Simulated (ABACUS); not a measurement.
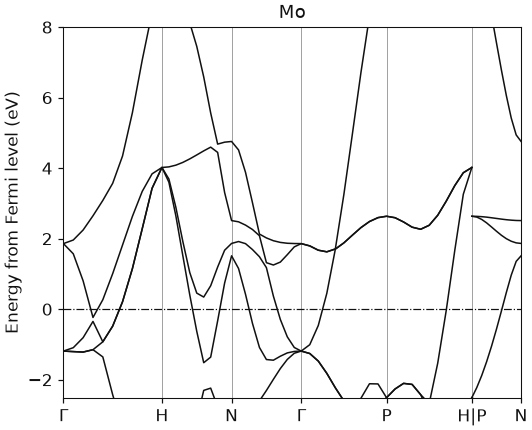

Band structure of bcc Mo, space group Im-3m (No. 229), 1 atom in the primitive cell (cubic a = 3.168 Å). Computed with ABACUS 3.10.1: TM, SG15 ONCV 1.2 PBE, no spin polarisation, no spin-orbit coupling, 1279 eV cutoff, Fermi-Dirac smearing of 0.05 eV. Energies are counted from the Fermi level.

A metal: bands cross the Fermi level along this path. At Γ the nearest levels lie 1.19 eV below and 1.86 eV above the Fermi level.

The density is read from an earlier self-consistent run, whose mesh may be coarse. The potentials were made for another functional. Bands are joined in order of energy, so crossings between the computed points show as kinks or gaps.

The TM band structure behind this took 6 s on 4 MPI ranks of Intel Xeon Platinum 8259CL (Skylake/Cascade Lake). Command: `OMP_NUM_THREADS=1 mpirun -np 4 abacus > log`. The host was shared, so the time is rough.
